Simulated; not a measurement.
**Single-point calculation, with input and output: TaN (part 2 of 2)**

Continued. System: TaN (slab, 24 atoms in the cell). Method: DFT PBEsol, scalar-relativistic, plane waves, PAW, no spin polarisation; cutoff 420 eV, 12×5×1 k-mesh, Gaussian smearing of 0.1 eV. The structure derives from an entry of the Crystallography Open Database. It belongs to a series of runs on one base structure; here: (2 1 0) slab cut from the bulk.

Geometry of the input (Å; fractional positions):
```
2.8707  0.0000  0.0000
0.0000  7.7361  0.0000
0.0000  0.0000  26.1662
Ta 0.5000  0.7857  0.2866
N  0.0000  0.3571  0.3110
Ta 0.5000  0.1429  0.3232
N  0.0000  0.7143  0.3476
Ta 0.5000  0.5000  0.3598
N  0.0000  0.0714  0.3842
Ta 0.5000  0.8571  0.3964
N  0.0000  0.4286  0.4207
Ta 0.5000  0.2143  0.4329
N  0.0000  0.7857  0.4573
Ta 0.5000  0.5714  0.4695
N  0.0000  0.1429  0.4939
Ta 0.5000  0.9286  0.5061
N  0.0000  0.5000  0.5305
Ta 0.5000  0.2857  0.5427
N  0.0000  0.8571  0.5671
Ta 0.5000  0.6429  0.5793
N  0.0000  0.2143  0.6036
Ta 0.5000  0.0000  0.6158
N  0.0000  0.5714  0.6402
Ta 0.5000  0.3571  0.6524
N  0.0000  0.9286  0.6768
Ta 0.5000  0.7143  0.6890
N  0.0000  0.2857  0.7134
```

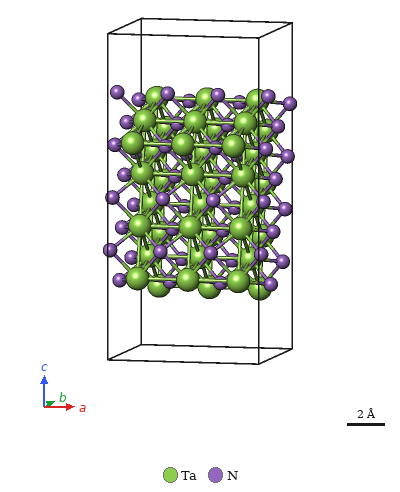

The structure (ball-and-stick view of the 3 × 1 repeat of the cell, with the vacuum cut short, seen slightly off an axis). An atom can appear more than once, as a periodic image.

The program's output, continued
```
SCF iter   1: F=—  HF=-122237.564023 eV  |F-HF|=—  |Δ(HF+E_count)|=         —  Δρ=1.62e-2  dr2=1.31e1  ethr=1.77e-3  p=-0.174 e·Å  D=-5.42e-2 V/Å  ΔV_dip=1.42 eV  dr2_dipole=1.34e0  V_vac-E_F(+/−)=6.43/5.02 eV  ⟨swp⟩=8.7  Hψ=14005  notcnv=0  defer=11
efield: sawtooth ramp at fractional position 0.9800 (placed from the atoms, in the widest stretch of the axis that holds none; the zero of the levels goes with the place), width 0.0400; the density the first Hamiltonian is built on has a dipole p = -0.174 e·Å; the dipole correction subtracts the counter field D = -5.42e-2 V/Å, which shifts the + side's vacuum level by +1.42 eV against the − side's; the planar-averaged density in the ramp window peaks in size at 2.4e-5 e/Å³
preconditioner: auto → LDOS  [metal: Δε(μ)=0.004 eV  Ē_g=8.755 eV  σ=0.100 eV  W_gap=0.03  n_scr=96 (ndim 8)  ℏωp=16.9 eV  f_vac=0.483  D(μ)=12.18/eV (n_scr^D=64)  β→1.0]
SCF iter   2: F=—  HF=-122237.253548 eV  |F-HF|=—  |Δ(HF+E_count)|=   3.10e-1  Δρ=1.68e-2  dr2=4.56e0  ethr=1.77e-3  p=-0.210 e·Å  D=-6.53e-2 V/Å  ΔV_dip=1.71 eV  dr2_dipole=1.89e0  V_vac-E_F(+/−)=5.85/4.14 eV  ⟨swp⟩=3.3  Hψ=4715  notcnv=0  defer=344
SCF iter   3: F=—  HF=-122236.900421 eV  |F-HF|=—  |Δ(HF+E_count)|=   3.53e-1  Δρ=4.02e-3  dr2=2.10e-1  ethr=1.77e-3  p=-0.183 e·Å  D=-5.71e-2 V/Å  ΔV_dip=1.49 eV  dr2_dipole=2.43e-3  V_vac-E_F(+/−)=5.90/4.41 eV  ⟨swp⟩=2.0  Hψ=3785  notcnv=0  defer=344
SCF iter   4: F=—  HF=-122236.887918 eV  |F-HF|=—  |Δ(HF+E_count)|=   1.25e-2  Δρ=2.91e-3  dr2=1.06e-1  ethr=9.72e-5  p=-0.188 e·Å  D=-5.85e-2 V/Å  ΔV_dip=1.53 eV  dr2_dipole=9.71e-3  V_vac-E_F(+/−)=5.83/4.30 eV  ⟨swp⟩=3.0  Hψ=4890  notcnv=0  defer=335
SCF iter   5: F=—  HF=-122236.882083 eV  |F-HF|=—  |Δ(HF+E_count)|=   5.84e-3  Δρ=1.40e-3  dr2=3.08e-2  ethr=4.90e-5  p=-0.188 e·Å  D=-5.85e-2 V/Å  ΔV_dip=1.53 eV  dr2_dipole=1.37e-2  V_vac-E_F(+/−)=5.77/4.24 eV  ⟨swp⟩=2.2  Hψ=3766  notcnv=0  defer=326
SCF iter   6: F=—  HF=-122236.881731 eV  |F-HF|=—  |Δ(HF+E_count)|=   3.52e-4  Δρ=6.84e-4  dr2=7.13e-3  ethr=1.43e-5  p=-0.187 e·Å  D=-5.82e-2 V/Å  ΔV_dip=1.52 eV  dr2_dipole=3.34e-3  V_vac-E_F(+/−)=5.76/4.24 eV  ⟨swp⟩=2.2  Hψ=3593  notcnv=0  defer=326
SCF iter   7: F=—  HF=-122236.882394 eV  |F-HF|=—  |Δ(HF+E_count)|=   6.63e-4  Δρ=3.50e-4  dr2=1.04e-3  ethr=3.30e-6  p=-0.186 e·Å  D=-5.80e-2 V/Å  ΔV_dip=1.52 eV  dr2_dipole=7.23e-7  V_vac-E_F(+/−)=5.75/4.23 eV  ⟨swp⟩=2.4  Hψ=3683  notcnv=0  defer=326
SCF iter   8: F=—  HF=-122236.882375 eV  |F-HF|=—  |Δ(HF+E_count)|=   1.88e-5  Δρ=1.47e-4  dr2=2.00e-4  ethr=4.84e-7  p=-0.186 e·Å  D=-5.80e-2 V/Å  ΔV_dip=1.52 eV  dr2_dipole=1.12e-6  V_vac-E_F(+/−)=5.74/4.22 eV  ⟨swp⟩=2.8  Hψ=4087  notcnv=0  defer=326
SCF iter   9: F=—  HF=-122236.882433 eV  |F-HF|=—  |Δ(HF+E_count)|=   5.80e-5  Δρ=7.72e-5  dr2=7.38e-5  ethr=9.27e-8  p=-0.187 e·Å  D=-5.81e-2 V/Å  ΔV_dip=1.52 eV  dr2_dipole=1.09e-5  V_vac-E_F(+/−)=5.74/4.22 eV  ⟨swp⟩=2.4  Hψ=3736  notcnv=0  defer=326
SCF iter  10: F=—  HF=-122236.882690 eV  |F-HF|=—  |Δ(HF+E_count)|=   2.56e-4  Δρ=3.00e-5  dr2=1.01e-5  ethr=3.42e-8  p=-0.187 e·Å  D=-5.81e-2 V/Å  ΔV_dip=1.52 eV  dr2_dipole=1.24e-6  V_vac-E_F(+/−)=5.74/4.22 eV  ⟨swp⟩=2.0  Hψ=3588  notcnv=0  defer=327
SCF iter  11: F=—  HF=-122236.882693 eV  |F-HF|=—  |Δ(HF+E_count)|=   2.75e-6  Δρ=1.52e-5  dr2=2.27e-6  ethr=4.69e-9  p=-0.187 e·Å  D=-5.81e-2 V/Å  ΔV_dip=1.52 eV  dr2_dipole=4.04e-7  V_vac-E_F(+/−)=5.74/4.22 eV  ⟨swp⟩=2.5  Hψ=3942  notcnv=0  defer=327
SCF iter  12: F=—  HF=-122236.882695 eV  |F-HF|=—  |Δ(HF+E_count)|=   2.38e-6  Δρ=8.68e-6  dr2=7.71e-7  ethr=1.05e-9  p=-0.187 e·Å  D=-5.81e-2 V/Å  ΔV_dip=1.52 eV  dr2_dipole=9.18e-8  V_vac-E_F(+/−)=5.74/4.22 eV  ⟨swp⟩=2.7  Hψ=4041  notcnv=0  defer=327
SCF iter  13: F=—  HF=-122236.882695 eV  |F-HF|=—  |Δ(HF+E_count)|=   2.94e-7  Δρ=3.00e-6  dr2=1.04e-7  ethr=3.57e-10  p=-0.187 e·Å  D=-5.81e-2 V/Å  ΔV_dip=1.52 eV  dr2_dipole=1.16e-8  V_vac-E_F(+/−)=5.74/4.22 eV  ⟨swp⟩=2.7  Hψ=3938  notcnv=0  defer=327
SCF iter  14: F=-122236.882696 eV  HF=-122236.882695 eV  |F-HF|=7.18e-8  |Δ(HF+E_count)|=   1.05e-7  Δρ=1.32e-6  dr2=1.29e-8  ethr=4.63e-11  p=-0.187 e·Å  D=-5.81e-2 V/Å  ΔV_dip=1.52 eV  dr2_dipole=1.94e-10  V_vac-E_F(+/−)=5.74/4.22 eV  ⟨swp⟩=27.8  Hψ=27467  notcnv=0
SCF 1 converged in 14 iterations: F = -122236.882696 eV  dr2 = 1.29e-8
  greatest PAW one-centre occupation: 1.000 electrons in one spin orbital (limit 2), on the Ta atom at site 16 (counted from 0), in its partial waves of l = 0
WARN: The output density's exchange-correlation potential varies sharply where the density is thin. Do not read a vacuum level from v_tot or v_xc, or from such a field of the output density. On a cell that repeats whose density bears no net charge and no dipole along the vacuum's axis use v_es (v_loc + v_h of the components); under efield.dipole_correction with no amplitude use v_es + v_field, which holds any external_charges[].barrier, or the levels of the report's work_function block, which leave it out; under a non-zero efield.amplitude the vacuum is tilted and has no level; on a cell that repeats and bears such a dipole with no correction it is tilted too, and efield.dipole_correction with no amplitude gives each side of its ramp a level where efield: is served; in a cell that repeats whose density bears a net charge (total_charge, or a fill off its count) it is curved and has none; of a slab under crystal.periodic whose density bears no net charge use v_es, which has a level on each side, short of where the two are joined; of another it falls or rises all the way out and has none; of a slab beside external_charges read slab_vacuum_level instead, which it has where they leave it neutral. The grid or the basis barely resolves most such structure, and the values can differ between equally converged runs; as a rule a tighter scf.convergence.dr2_threshold does not remove it. Where the density itself ripples (under the LDA too) a higher basis.ecutwfc lessens it. The files hold the spikes' plane waves up to the density's cutoff. Files: v_tot_of_output_density and the like, and their columns of v_z.tsv (output.write_potential); v_xc_of_output_density and the like, and their columns of v_comp_z.tsv (output.write_potential_components). Measured: with its Gaussian average of σ = 0.25 Å subtracted twice, the exchange-correlation potential is over 0.1 eV at 219 of the grid points where the equally averaged density (valence and model cores) is under 1e-3 e/Å³, and 0.265 eV at the most among them, at an averaged density of 4.5e-8 e/Å³. The input density's (outcome.potential() and, of a run that writes arrays, v_tot and v_xc) is over 0.1 eV, so measured, at 163 points of its own thin density, 0.156 eV at the most. See output.write_potential in the manual, Limitations
SCF converged after 14 iterations
Free energy (F): -122236.882696 eV
Harris-Foulkes:  -122236.882695 eV  (|F-HF|=7.18e-8)
Internal energy: -122236.819336 eV  (E = F + TS)
E sigma→0 (E₀):  -122236.851016 eV
Entropy (-TS):   -0.063360 eV (-2.640 meV/atom)
Fermi energy:    6.098592 eV
Dipole field:    D = -0.058116 V/Å  (p = -0.186634 e·Å, saw-weighted, corrected)
Work function:   Φ+ = 5.7394 eV   Φ− = 4.2187 eV
Levels:          The Fermi level and band energies are counted from a zero that moves with the ramp; work functions are not
--- Per-component energies (eV) ---
  E_band       = -3587.765769
  E_kinetic    = 5953.167877
  E_local      = -265916.873963  (includes V_loc(G=0)·N_el)
  E_nonlocal   = 752.808975
  E_hartree    = 130297.869554
  E_xc         = -3318.383282
  E_vxc        = -3358.140618  (∫ρ·V_xc dr)
  E_paw        = -100739.344182  (= ΣΔE_a)
  E_vpaw       = -1612.728938  (= ΣTr[D̂ρ^β])
  E_aug_tail   = 0.002248  (compensation charges beyond the density's cutoff)
  E_efield     = 0.005423  (sawtooth field / dipole correction)
  E_vefield    = -1.769084  (∫n·V_field dr)
  E_ewald      = 110731.027070
  E_core_change = 2.900944  (= ΣΔE_core)
  E_smearing   = -0.063360  (= −TS)
  E_closure    = -0.000000  (closes the sum)
  Σ components = -122236.882696   (vs F -122236.882696, Δ=0.00e0)
--- Forces (eV/Å), atoms counted from 1 ---
  atom   1  Ta     0.00000000     1.28035786     1.21824727
  atom   2  N      0.00000000    -1.59358285     1.88701457
  atom   3  Ta     0.00000000     1.68575061    -0.38489991
  atom   4  N      0.00000000    -0.07481003     0.11623436
  atom   5  Ta     0.00000000    -1.34928495    -2.42099609
  atom   6  N      0.00000000    -0.02317737    -0.06772957
  atom   7  Ta     0.00000000    -0.04025887    -0.50058196
  atom   8  N      0.00000000     0.10642916     0.11753348
  atom   9  Ta     0.00000000    -0.06864036    -0.15242566
  atom  10  N      0.00000000     0.01212143     0.03937700
  atom  11  Ta     0.00000000    -0.06357910    -0.00459723
  atom  12  N      0.00000000    -0.03595314    -0.01937941
  atom  13  Ta     0.00000000     0.04367185     0.03360055
  atom  14  N      0.00000000     0.01473186    -0.00832735
  atom  15  Ta     0.00000000     0.18386185    -0.24397070
  atom  16  N      0.00000000     0.25598757    -0.12063196
  atom  17  Ta     0.00000000     0.11388255     0.16516768
  atom  18  N      0.00000000    -0.12043079    -0.34843907
  atom  19  Ta     0.00000000    -0.78267677     2.44047924
  atom  20  N      0.00000000     0.17979401     0.04337888
  atom  21  Ta     0.00000000    -1.04745286     4.41635564
  atom  22  N      0.00000000    -2.77381641    -1.37068933
  atom  23  Ta     0.00000000     2.39703768    -1.42947697
  atom  24  N      0.00000000     1.70003869    -3.40521693
  max |Σ_I F_I| component: 2.65e-5 eV/Å
--- Stress (GPa, compression-positive) ---
       -4.962570       0.000000       0.000000
        0.000000      -4.234066       0.416566
        0.000000       0.416566      -3.509639
  P = ⅓ Tr σ = -4.2354 GPa (-42.354 kbar)
--- Band table (eV; the first three rows and the last of 21) ---
  k-point 0: bands = ["-62.3910", "-62.2874", "-62.2106", "-62.1786", "-62.1587", "-62.1334", "-62.1136", "-62.0964", "-62.0880", "-62.0427", "-62.0079", "-61.7858", "-29.3297", "-29.2541", "-29.2222", "-29.1992", "-29.1569", "-29.1125", "-29.0909", "-29.0541", "-28.9093", "-28.8636", "-28.8136", "-28.7646", "-28.6784", "-28.6552", "-28.6377", "-28.5411", "-28.5238", "-28.4951", "-28.4947", "-28.4860", "-28.4685", "-28.4251", "-28.4152", "-28.3982", "-28.3875", "-28.3857", "-28.3757", "-28.3292", "-28.3251", "-28.3149", "-28.3017", "-28.2948", "-28.2550", "-28.1834", "-28.1197", "-27.9369", "-11.3620", "-10.7031", "-9.9219", "-9.7846", "-9.7754", "-9.5332", "-9.4199", "-9.2418", "-9.2322", "-8.0595", "-7.9559", "-6.0475", "-1.9094", "-1.6661", "-1.6005", "-1.4904", "-1.4031", "-1.2253", "-1.0406", "-0.6819", "-0.3486", "0.1287", "0.7752", "1.0291", "1.0597", "1.0805", "1.2345", "1.3244", "1.3523", "1.3680", "1.4408", "1.4430", "1.7561", "1.8379", "1.9443", "1.9914", "2.0553", "2.1900", "2.2524", "2.4154", "2.5881", "2.7012", "2.7897", "2.9309", "3.0358", "3.1790", "3.4092", "3.5599", "3.6255", "3.6685", "3.7603", "3.8962", "4.0651", "4.3049", "4.5245", "4.7519", "4.9027", "5.1996", "5.8704", "5.9033", "6.0804", "6.0877", "6.3069", "6.4898", "7.6055", "7.7244", "7.8867", "7.9241", "7.9649", "8.2349", "8.3286", "8.4508", "8.4597", "8.4845", "8.6358", "8.6653", "8.6973", "8.7363", "8.8082", "9.1685", "9.2343", "9.3228", "9.3545", "9.3678"]
  k-point 1: bands = ["-62.3910", "-62.2874", "-62.2094", "-62.1804", "-62.1567", "-62.1355", "-62.1145", "-62.0955", "-62.0874", "-62.0433", "-62.0073", "-61.7858", "-29.3197", "-29.2780", "-29.2314", "-29.2188", "-29.1873", "-29.1284", "-29.0590", "-28.9773", "-28.9136", "-28.8612", "-28.8336", "-28.7271", "-28.7063", "-28.6684", "-28.5791", "-28.5722", "-28.5412", "-28.4921", "-28.4778", "-28.4682", "-28.4657", "-28.4259", "-28.4181", "-28.4109", "-28.3860", "-28.3858", "-28.3676", "-28.3331", "-28.3261", "-28.3212", "-28.3005", "-28.2917", "-28.2885", "-28.1832", "-28.1181", "-27.9368", "-11.2764", "-10.6359", "-10.2301", "-9.8969", "-9.7555", "-9.4286", "-9.3804", "-9.2702", "-9.1111", "-8.0494", "-7.9486", "-6.0441", "-1.8451", "-1.7930", "-1.7678", "-1.4754", "-1.2657", "-1.1691", "-0.9454", "-0.6173", "-0.3070", "0.1622", "0.6787", "1.0048", "1.0328", "1.0830", "1.1094", "1.1218", "1.2779", "1.4162", "1.4437", "1.6686", "1.7400", "1.8203", "1.8892", "1.9241", "2.1429", "2.2266", "2.3221", "2.4977", "2.6272", "2.6578", "2.7994", "2.8764", "3.0125", "3.2282", "3.3482", "3.4765", "3.6090", "3.6438", "3.7330", "3.8470", "4.0922", "4.1771", "4.4413", "4.6780", "4.8732", "5.3644", "5.8509", "5.9790", "6.0719", "6.1993", "6.2639", "6.8910", "7.5521", "7.6462", "7.7337", "7.9311", "8.0345", "8.2207", "8.2771", "8.3971", "8.4666", "8.5443", "8.6698", "8.8204", "8.8617", "8.9786", "9.0343", "9.1290", "9.2121", "9.3527", "9.4315", "9.4797"]
  k-point 2: bands = ["-62.3910", "-62.2873", "-62.2070", "-62.1836", "-62.1524", "-62.1402", "-62.1154", "-62.0944", "-62.0864", "-62.0443", "-62.0064", "-61.7858", "-29.3287", "-29.2941", "-29.2584", "-29.2377", "-29.1730", "-29.1194", "-29.0497", "-28.9494", "-28.9215", "-28.8759", "-28.7770", "-28.7455", "-28.6855", "-28.6366", "-28.5918", "-28.5618", "-28.5212", "-28.4868", "-28.4826", "-28.4630", "-28.4571", "-28.4324", "-28.4260", "-28.4249", "-28.3919", "-28.3824", "-28.3637", "-28.3523", "-28.3376", "-28.3274", "-28.3227", "-28.2988", "-28.2876", "-28.1828", "-28.1164", "-27.9367", "-11.0332", "-10.6663", "-10.4445", "-10.1414", "-9.7444", "-9.5295", "-9.2681", "-9.1444", "-9.0311", "-8.0337", "-7.9366", "-6.0385", "-1.9526", "-1.8801", "-1.6692", "-1.4901", "-1.2854", "-1.1260", "-0.8256", "-0.4512", "-0.1685", "0.2771", "0.5626", "0.9114", "0.9485", "0.9864", "1.0355", "1.0385", "1.1217", "1.2804", "1.4538", "1.5793", "1.7518", "1.7543", "2.0928", "2.1355", "2.2249", "2.3453", "2.4108", "2.4421", "2.5683", "2.6557", "2.8845", "2.9386", "3.0239", "3.1285", "3.2224", "3.3909", "3.4484", "3.5813", "3.6912", "3.7432", "3.9348", "4.2048", "4.3608", "4.6922", "4.9994", "5.3686", "5.8636", "6.0593", "6.1523", "6.2398", "6.3269", "7.1912", "7.6038", "7.6044", "7.8515", "7.9391", "8.1075", "8.2170", "8.3352", "8.4255", "8.6267", "8.6960", "8.7604", "8.8228", "9.0061", "9.0903", "9.0935", "9.1218", "9.2585", "9.3831", "9.4513", "9.5105"]
  k-point 20: bands = ["-62.3418", "-62.2362", "-62.1572", "-62.1347", "-62.1007", "-62.0885", "-62.0633", "-62.0427", "-62.0347", "-61.9922", "-61.9545", "-61.7349", "-29.4103", "-29.3659", "-29.3401", "-29.2691", "-29.2546", "-29.2184", "-29.1909", "-29.1821", "-29.1574", "-29.1360", "-29.1313", "-29.1102", "-29.0976", "-29.0819", "-29.0134", "-28.9729", "-28.9592", "-28.9017", "-28.8213", "-28.7948", "-28.7934", "-28.7559", "-28.6529", "-28.6282", "-28.5729", "-28.5223", "-28.4851", "-28.4535", "-28.4149", "-28.3789", "-28.3611", "-28.3285", "-28.2933", "-28.2597", "-28.2317", "-28.0080", "-9.5734", "-9.5444", "-9.5204", "-9.4880", "-9.4074", "-9.3189", "-9.2545", "-9.1682", "-9.0638", "-7.6542", "-7.5312", "-5.5010", "-2.4849", "-2.0293", "-1.8502", "-1.7587", "-1.5634", "-1.5356", "-1.2895", "-1.1986", "-1.0514", "-0.7886", "-0.7516", "-0.6562", "-0.5701", "-0.1890", "0.3917", "0.4829", "0.6605", "0.7094", "0.7719", "0.7720", "1.0602", "1.1629", "1.4310", "1.5093", "1.5959", "1.6799", "1.7392", "1.7914", "1.9950", "2.3794", "2.4465", "3.2824", "3.7086", "3.8468", "4.3493", "4.6467", "4.6982", "4.8037", "5.0457", "5.0687", "5.1349", "5.2234", "5.4425", "5.6131", "5.7680", "5.8869", "6.1544", "6.2050", "6.4119", "6.6885", "6.7743", "7.0782", "7.6017", "7.6529", "7.9839", "8.3822", "8.4403", "8.8083", "9.1554", "9.4792", "9.5015", "9.5231", "9.7425", "9.7991", "9.8764", "9.9641", "10.1903", "10.2237", "10.2732", "10.4711", "10.5601", "10.5987"]
```

Key numbers

```tsv
quantity	value
outcome	converged
electrons treated	216
free energy	−122236.8827 eV
work function, top face	5.74 eV
work function, bottom face	4.22 eV
Fermi energy	6.099 eV
gap on the k-point mesh	none (metallic)
work function (upper face)	5.74 eV
largest force (length of the vector)	4.539 eV/Å
hardware	2 threads of Intel Xeon (Granite Rapids), 32 GiB of memory available, shared host
wall time	86 s (CPU time 2.8 min)
peak memory	1.9 GiB
```

Remarks

Warnings of the run: the exchange-correlation potential is rough where the density is thin. Spin–orbit coupling is left out, which matters for Ta.
